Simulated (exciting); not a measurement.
```
CELL_PARAMETERS angstrom
4.26300 0.00000 0.00000
0.00000 4.26300 0.00000
0.00000 0.00000 4.26300
ATOMIC_POSITIONS crystal
Co 0.00000 0.00000 0.00000
Co 0.50000 0.50000 0.00000
Co 0.50000 0.00000 0.50000
Co 0.00000 0.50000 0.50000
O 0.50000 0.00000 0.00000
O 0.00000 0.50000 0.00000
O 0.00000 0.00000 0.50000
O 0.50000 0.50000 0.50000
```

Space group Fm-3m; spin-polarised.

All numbers below come from Kohn-Sham DFT of a periodic cell, PBEsol with D2, all-electron LAPW+lo, shipped species files in exciting.

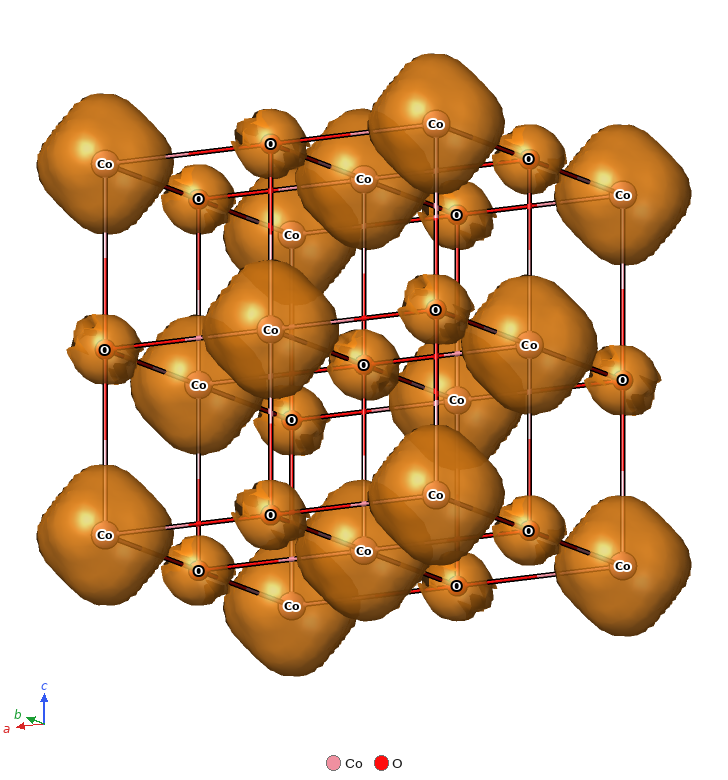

CoO. Isosurface of the spin density at +0.3 e/Å³ (orange), seen at an oblique angle. Sticks mark near contacts.

**Describe the spin distribution.**

The spin density sits on Co: +2.5 μB (×4) in one cell of 8 atoms, with smaller moments on other sites: O (up to +0.28 μB): parallel moments, as they must be, since the calculation's own cell holds one magnetic site. The cell of the calculation (2 atoms) carries 2.9 μB of net spin moment.

Time and hardware: the exciting run behind this (2 atoms in its input) took 2.6 min of wall time on one thread of AMD EPYC 7R43 (Zen 3). Launch command: `OMP_NUM_THREADS=1 exciting_smp`. The host was shared with other jobs, which can slow a run.
